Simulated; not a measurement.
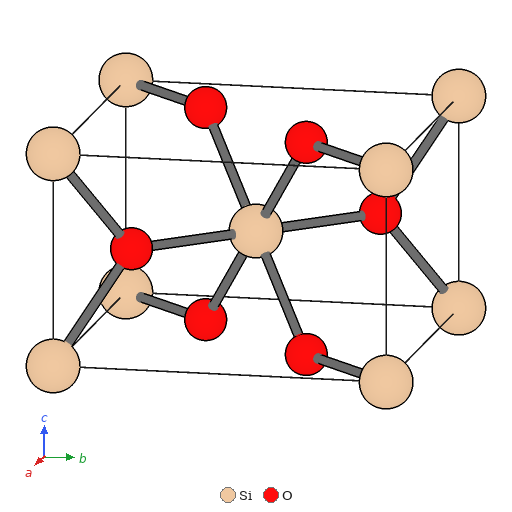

System: SiO₂, space group P4_2/mnm (No. 136). The picture shows the conventional cell.

Starting cell:
```cif
data_structure
_symmetry_space_group_name_H-M 'P 1'
_symmetry_Int_Tables_number 1
_cell_length_a 4.1801
_cell_length_b 4.1801
_cell_length_c 2.6678
_cell_angle_alpha 90.000
_cell_angle_beta 90.000
_cell_angle_gamma 90.000
_cell_volume 46.62
loop_
_atom_site_label
_atom_site_type_symbol
_atom_site_fract_x
_atom_site_fract_y
_atom_site_fract_z
_atom_site_occupancy
Si1 Si 0.00000 0.00000 0.00000 1
Si2 Si 0.50000 0.50000 0.50000 1
O1 O 0.30670 0.30670 0.00000 1
O2 O 0.19330 0.80670 0.50000 1
O3 O 0.69330 0.69330 0.00000 1
O4 O 0.80670 0.19330 0.50000 1
```

Input of one of the runs behind the figure:
```
crystal:
  lattice:
    - [4.1939874774, 0.0, 0.0]
    - [0.0, 4.1939874774, 0.0]
    - [0.0, 0.0, 2.676663188]
  atoms:
    - { symbol: Si, position: [0.0, 0.0, 0.0] }
    - { symbol: Si, position: [0.5, 0.5, 0.5] }
    - { symbol: O, position: [0.3067, 0.3067, 0.0] }
    - { symbol: O, position: [0.1933, 0.8067, 0.5] }
    - { symbol: O, position: [0.6933, 0.6933, 0.0] }
    - { symbol: O, position: [0.8067, 0.1933, 0.5] }
kpoints:
  mp_grid: { grid: [6, 6, 9] }
  band_path:
    path:
      - [0.0, 0.0, 0.0]
      - [0.0, 0.5, 0.0]
      - [0.5, 0.5, 0.0]
      - [0.0, 0.0, 0.0]
      - [0.0, 0.0, 0.5]
      - [0.0, 0.5, 0.5]
      - [0.5, 0.5, 0.5]
      - [0.0, 0.0, 0.5]
      - [0.0, 0.5, 0.0]
    npoints: 5
scf:
  occupations: { method: fermi_dirac, width: 0.03 }
hamiltonian:
  xc: pbe
  pseudopotentials: { kind: all_electron, lapw: { basis_error: 0.001 } }
output:
  forces: true
  stress: true
  eigenvalues: true
```

Run as:
```bash
dft run input.yaml --threads 2 --pin off --max-ram 6144MiB --backend cpu --events-out ev --progress --plain --runs-dir out
```

Calculation: periodic Kohn-Sham DFT of a crystal at fixed atoms, scaled to the stated factor times the given cell, energy less spherical unpolarised free atoms. Level: PBE.

```json
{"setting": "method", "value": "all-electron LAPW"}
{"setting": "relativity", "value": "scalar"}
{"setting": "k mesh", "value": "6×6×9"}
{"setting": "occupations", "value": "Fermi–Dirac"}
{"setting": "smearing width", "value": "0.03 eV"}
{"setting": "basis error target", "value": "1 (meV/atom)"}
{"setting": "nucleus", "value": "Gaussian"}
```

V(given) is 7.77 Å³/atom.

Predict the energy less free atoms against V/V(given). The V/V(given) takes the values 0.94, 0.98, 1.01, 1.04.

The energy less free atoms falls from −7.6572 eV/atom at V/V(given) 0.94 to −7.7304 eV/atom at 1.04.

```
V/V(given)  energy less free atoms (eV/atom)
      0.94                           -7.6572
      0.98                           -7.7080
      1.01                           -7.7263
      1.04                           -7.7304
```

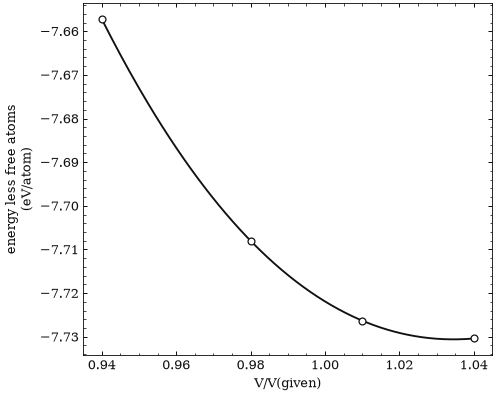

Keep in mind: shape and atomic fractions are frozen while scaling, which makes layered, chain and framework solids too stiff.

Timing: 4 timed runs behind this (inputs of 6 atoms) took 32 to 35 s of wall time each, on 2 threads of Arm Neoverse V1. The hosts were shared, so the times are rough. The program was a development build.
